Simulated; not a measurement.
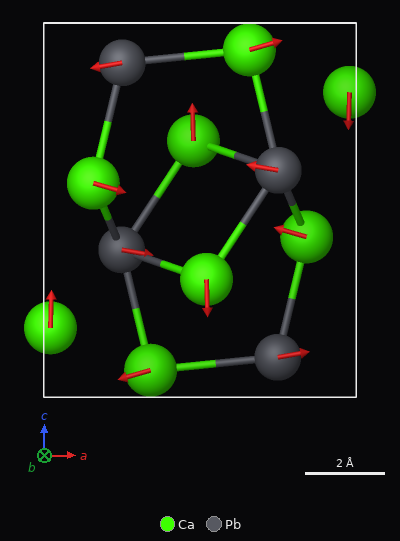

This is a relaxation of a crystal of Ca₂Pb (set up in Pnma). The starting structure is drawn; red arrows show the displacements (the part carried along by the change of the cell is left out), 20 times their true length.

Style: ball-and-stick. Shown: the cell of the calculation, along the b axis.

Level of theory: DFT PBE, scalar-relativistic, plane waves, PAW.

Input file:
```yaml
crystal:
  lattice:
    - [7.98962688, 0.0, 0.0]
    - [0.0, 5.12804413, 0.0]
    - [0.0, 0.0, 9.57427311]
  atoms:
    - { symbol: Ca, position: [0.8417933, 0.75, 0.42816761] }
    - { symbol: Ca, position: [0.15820673, 0.25, 0.57183242] }
    - { symbol: Ca, position: [0.34179327, 0.75, 0.07183239] }
    - { symbol: Ca, position: [0.6582067, 0.25, 0.92816758] }
    - { symbol: Ca, position: [0.97902793, 0.75, 0.81489885] }
    - { symbol: Ca, position: [0.0209721, 0.25, 0.18510114] }
    - { symbol: Ca, position: [0.4790279, 0.75, 0.68510115] }
    - { symbol: Ca, position: [0.52097207, 0.25, 0.31489885] }
    - { symbol: Pb, position: [0.24908155, 0.75, 0.39366904] }
    - { symbol: Pb, position: [0.75091845, 0.25, 0.60633093] }
    - { symbol: Pb, position: [0.74908155, 0.75, 0.10633096] }
    - { symbol: Pb, position: [0.25091845, 0.25, 0.89366907] }
basis:
  ecutwfc: 420
kpoints:
  mp_grid: { grid: [6, 8, 4] }
hamiltonian:
  xc: pbe
scf:
  occupations: { method: gaussian, width: 0.1 }
output:
  forces: true
  stress: true
  eigenvalues: true
relax:
  adjacent_minimum: "off"
  f_tol: 0.01
  max_steps: 80
  cell: { stress_tol: 0.05 }
```

Command:
```bash
dft run input.yaml --threads 1 --pin off --max-ram 2560MiB --backend cpu --events-out ev --progress --plain --runs-dir out
```

> Describe the change and its energy.

The largest moves relative to the cell, 0.049 Å, are those of Ca5, Ca6, Ca7 and Ca8. Ca7 goes along +c. By element the largest moves are Ca 0.049 Å, Pb 0.042 Å. The drawn cell changes as follows: a 7.990 → 7.876 Å (−1.4 %), b 5.128 → 5.184 Å (+1.1 %), c 9.574 → 9.705 Å (+1.4 %); the volume changes by +1.0 %. Near-neighbour distances that change, for instance: Ca5–Pb11 3.341 → 3.383 Å, Ca1–Pb9 3.271 → 3.311 Å, Ca1–Pb10 3.164 → 3.194 Å, Ca1–Pb11 3.169 → 3.194 Å. Among the angles between lasting bonds that change: Pb9–Ca8–Pb10 99.4° → 96.9°, Pb9–Ca1–Pb11 97.7° → 95.5°. The space group stays Pnma (No. 62). Over 5 accepted moves (6 points after the start) the energy falls by 1.8 meV per atom. Largest force component: 0.043 eV/Å at the start, 0.0038 eV/Å at the end. Pressure: 0.56 GPa at the start and 0.01 GPa at the end. The SCF was repeated once at an unchanged geometry on a basis and grid sized afresh for the cell, which shifted the energy by less than 0.05 meV per atom at most. Cost: 14 min on 1 thread of Arm Neoverse V2, on a shared host, peak memory 1.4 GiB.
